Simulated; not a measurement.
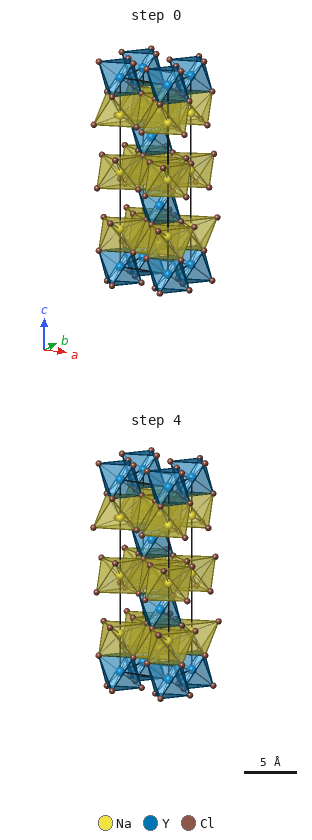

The structure of a crystal of Na3YCl6 (set up in R-3) before (top) and after (bottom) a relaxation, at one scale.

A polyhedral model of the conventional cell (3 times the calculation's cell), seen slightly off an axis. Lengths and directions refer to the drawn axes.

Level of theory: DFT PBE, scalar-relativistic, plane waves, PAW.

The input:
```yaml
crystal:
  lattice:
    - [3.51179314, 2.02753472, 6.1938529]
    - [-3.51179314, 2.02753472, 6.1938529]
    - [0.0, -4.05506945, 6.1938529]
  atoms:
    - { symbol: Na, position: [0.80074757, 0.80074757, 0.80074757] }
    - { symbol: Na, position: [0.5, 0.5, 0.5] }
    - { symbol: Na, position: [0.19925243, 0.19925243, 0.19925243] }
    - { symbol: "Y", position: [0.0, 0.0, 0.0] }
    - { symbol: Cl, position: [0.22195533, 0.6273098, 0.89064586] }
    - { symbol: Cl, position: [0.89064586, 0.22195533, 0.6273098] }
    - { symbol: Cl, position: [0.6273098, 0.89064586, 0.22195533] }
    - { symbol: Cl, position: [0.37269023, 0.10935413, 0.77804464] }
    - { symbol: Cl, position: [0.10935413, 0.77804464, 0.37269023] }
    - { symbol: Cl, position: [0.77804464, 0.37269023, 0.10935413] }
basis:
  ecutwfc: 420
kpoints:
  mp_grid: { grid: [6, 6, 6] }
hamiltonian:
  xc: pbe
scf:
  occupations: { method: gaussian, width: 0.02 }
output:
  forces: true
  stress: true
  eigenvalues: true
relax:
  adjacent_minimum: "off"
  f_tol: 0.01
  max_steps: 80
  cell: { stress_tol: 0.05 }
```

Command:
```bash
dft run input.yaml --threads 1 --pin off --max-ram 2560MiB --backend cpu --events-out ev --progress --plain --runs-dir out
```

### Describe what moved and what it gained.

Over 3 accepted moves (4 points after the start) the energy falls by 38.0 meV per cell of the calculation. Largest force component: 0.059 eV/Å at the start, 0.0085 eV/Å at the end. The pressure goes from 1.02 to 0.01 GPa. The SCF was repeated once at an unchanged geometry on a basis and grid sized afresh for the cell, which shifted the energy by 0.2 meV per cell of the calculation at most. The largest moves relative to the cell, 0.027 Å, are those of Cl5, Cl6, Cl7, Cl8, Cl9 and Cl10. Cl8 goes along [2 3 1]. By element the largest moves are Cl 0.027 Å, Na 0.006 Å. Y stays in place. The drawn cell changes as follows: a = b 7.024 → 7.116 Å (+1.3 %), c 18.582 → 18.887 Å (+1.6 %); the volume changes by +4.3 %. Near-neighbour distances that change, for instance: Na2–Cl10 2.794 → 2.859 Å, Na1–Cl10 2.737 → 2.780 Å, Na1–Cl5 2.959 → 3.002 Å, Y4–Cl10 2.641 → 2.655 Å. The space group stays R-3 (No. 148).

Timing: the PBE cell relaxation behind this (10 atoms in its input) took 2.4 min (wall time) on one thread of Arm Neoverse V1, with a peak memory of 0.75 GiB. The host was shared, and the program was a development build.
